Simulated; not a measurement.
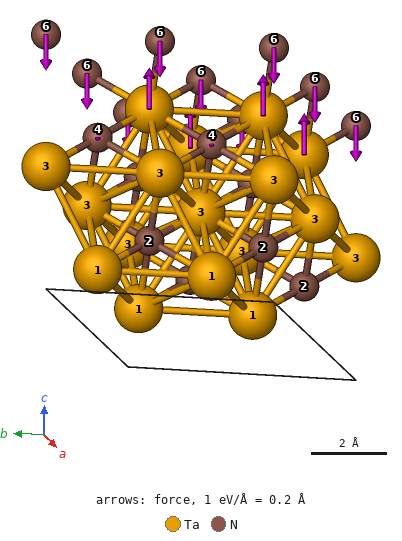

Starting geometry of a slab of composition TaN (cut from the Fm-3m phase) with the computed forces as purple arrows. A ball-and-stick model of the 2 × 2 repeat of the cell, outlined in the plane, without the vacuum, seen from a free direction.

Case: clean slab, lower half held. The slab is the (1 1 1) face of TaN. 3 atoms are held fixed.

These are results of an electronic-structure code, DFT r2SCAN, scalar-relativistic, plane waves, PAW, not measurements. Set-up: plane-wave cutoff 500 eV; k-point mesh 9 × 9 × 1; occupations gaussian; smearing width 0.1 eV; no spin polarisation; dipole correction; atoms relaxed in a fixed cell; force threshold 0.03 eV/Å; at most 70 steps.

> What follows when this structure is relaxed?

It isn't relaxed: the largest force vector, on a Ta atom, is 6.02 eV/Å. The atoms end up moving mostly along the starting forces (cosine between the two patterns 0.92). The atom that moves furthest is an N atom (0.25 Å along the normal (−c)). Largest moves by element: N 0.25 Å, Ta 0.13 Å. The lattice vectors keep their values. Some distances before and after: N–Ta 2.198 → 2.005 Å, Ta–Ta 3.109 → 3.212 Å, N–Ta 2.198 → 2.268 Å. Among the angles between lasting bonds that change: Ta–N–Ta 90.0° → 101.7°, Ta–N–Ta 90.0° → 86.5°, Ta–N–Ta 180.0° → 177.8°. The energy falls by 1.109 eV per cell of the calculation in 4 geometry steps. The largest force component left free by the constraints goes from 6 to 0.0051 eV/Å.

Time and hardware: a run of the r2SCAN relaxation behind this (6 atoms in its input) needed 61 s of wall time on 2 threads of Arm Neoverse V1, with a peak memory of 0.83 GiB. Command: `dft run input.yaml --threads 2 --pin off --max-ram 5120MiB --backend cpu --events-out ev --progress --plain --runs-dir out`. The host was shared with other jobs. The program was a development build.
